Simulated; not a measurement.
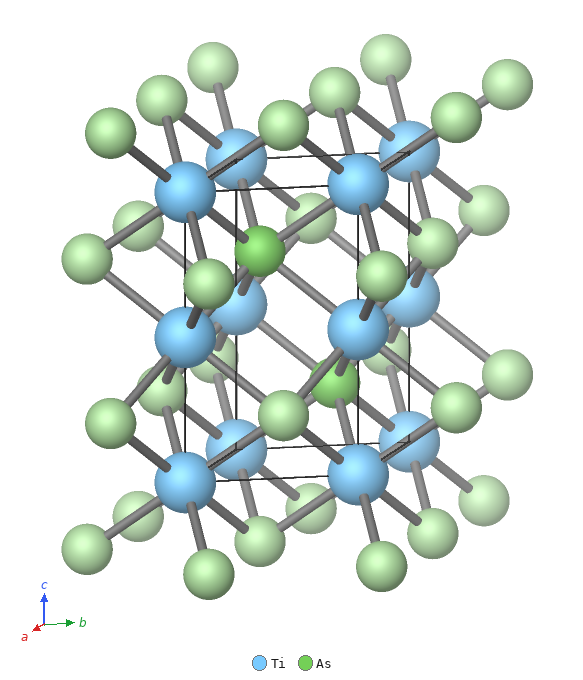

The crystal in a ball-and-stick representation, seen slightly off an axis. The conventional unit cell is outlined; an atom on or near a face, edge or corner is repeated at each equivalent position. Bonded atoms from the next cells complete the picture, in fainter colours.

TiAs, nickel arsenide (NiAs) type, space group P6_3/mmc (No. 194), a = 3.667 Å, b = 3.667 Å, c = 6.108 Å, α = 90.00°, β = 90.00°, γ = 120.00°. Starting structure: a structure listed in the Materials Project. Earlier steps of the study may have refined or changed the cell and positions. It went into a calculation with the program.

This one geometry was computed with an electronic-structure code (DFT, plane waves, PAW) at four levels of theory: r2SCAN, PBE, PBE with spin-orbit coupling and PBEsol.

Q: Which level gives the highest pressure at this volume, and what does that say about its equilibrium volume?

A: Highest: PBE (0.0 GPa) and PBE with spin-orbit coupling (0.0 GPa), which points to the largest equilibrium volume. Lowest, with the smallest volume: PBEsol (-4.6 GPa). Levels within 0.5 GPa of each other can't be told apart.

Q: How does the band gap change with the level of theory?

A: All levels give a metal.

Q: Collect the results in a table.

A:
| level | cutoff (eV) | k-mesh of the run's cell | gap (eV) | pressure (GPa) |
| --- | --- | --- | --- | --- |
| r2SCAN | 500 | 15×15×8 | metal | -1.3 |
| PBE | 420 | 15×15×8 | metal | 0.0 |
| PBE with spin-orbit coupling | 420 | 15×15×8 | metal | 0.0 |
| PBEsol | 420 | 15×15×8 | metal | -4.6 |

Gaps are taken on the k-mesh, the band path or extra points of each run.

Wall time of the runs with 4 atoms in the input: PBE single point, 91 s; PBEsol single point, 94 s; r2SCAN single point, 2.5 min; PBE single point with spin-orbit coupling, 4.2 min. They ran on one thread of Arm Neoverse V1. Launch command: `dft run input.yaml --threads 1 --pin off --max-ram 2560MiB --backend cpu --events-out ev --progress --plain --runs-dir out`. Each time covers all that its run computed. The hosts were shared, so the times are rough. The program was a development build.
